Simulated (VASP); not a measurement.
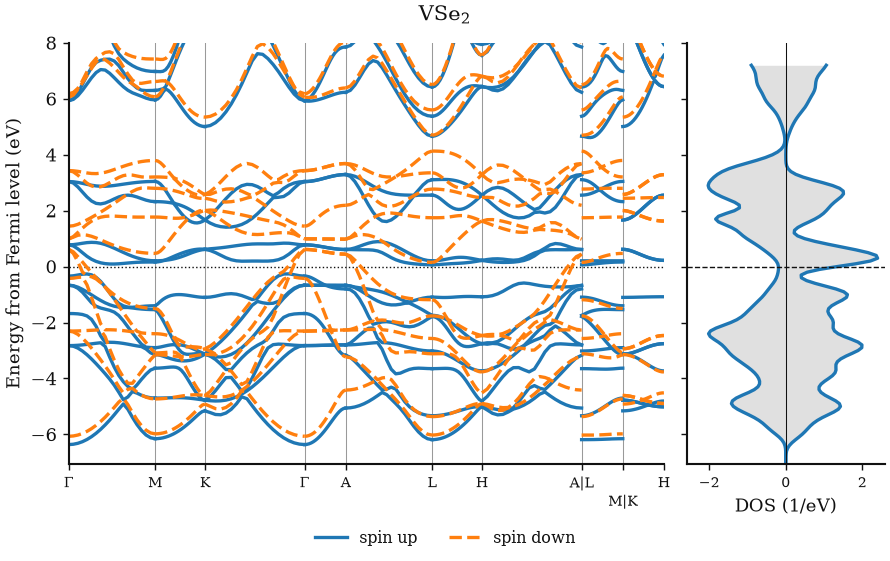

Band structure and density of states. Energies are counted from the Fermi level. Spin-down states are drawn negative. The DOS curve is built from the levels of the k mesh with Gaussians 0.55 eV wide, which also blur the band edges; ripples of that width can come from the mesh.

What lattice type does the k path imply?

Answer. A hexagonal (primitive) lattice: the path Γ–M–K–Γ–A–L–H–A|L–M|K–H runs through the special points of its Brillouin zone.

System: CdI2-type VSe2, space group P-3m1 (No. 164), 3 atoms in the cell.

```cif
data_structure
_symmetry_space_group_name_H-M 'P-3m1'
_symmetry_Int_Tables_number 164
_cell_length_a 3.3584
_cell_length_b 3.3584
_cell_length_c 6.1014
_cell_angle_alpha 90.000
_cell_angle_beta 90.000
_cell_angle_gamma 120.000
_cell_volume 59.60
loop_
_atom_site_label
_atom_site_type_symbol
_atom_site_symmetry_multiplicity
_atom_site_Wyckoff_symbol
_atom_site_fract_x
_atom_site_fract_y
_atom_site_fract_z
_atom_site_occupancy
V1 V 1 a 0.00000 0.00000 0.00000 1
Se1 Se 2 d 0.33333 0.66667 0.25000 1
```

Method: PBEsol, V d U = 3.25 eV, VASP PAW PBE potentials, release 64 (V_sv, Se), collinear spin, ferromagnetic start, no spin-orbit coupling, 15×15×8 k mesh, 520 eV cutoff, Gaussian smearing of 0.1 eV (VASP 6.6.1).

Is there a gap at the Fermi level?

Answer. A metal: 0 spin-up and 2 spin-down bands cross the Fermi level along this path.

Which levels at H lie nearest to the Fermi level?

Answer. At H the nearest levels lie 1.08 eV below and 0.22 eV above the Fermi level.

The run ends ferromagnetic, with 1.08 μB a cell. The PAW data sets were made with another functional. Spin-orbit coupling is left out, which matters for Se. The magnetic state is the one that this start led to; another may lie lower. The cell was derived from a database entry in an earlier step, so it needn't be the measured one.

Run time: the PBEsol+U band structure behind this (3 atoms in its input) took 22 min on one MPI rank of Intel Xeon Platinum 8375C (Ice Lake). Launch command: `mpirun -np 1 vasp_std > vasp.out`. The host was shared, so the time is rough.
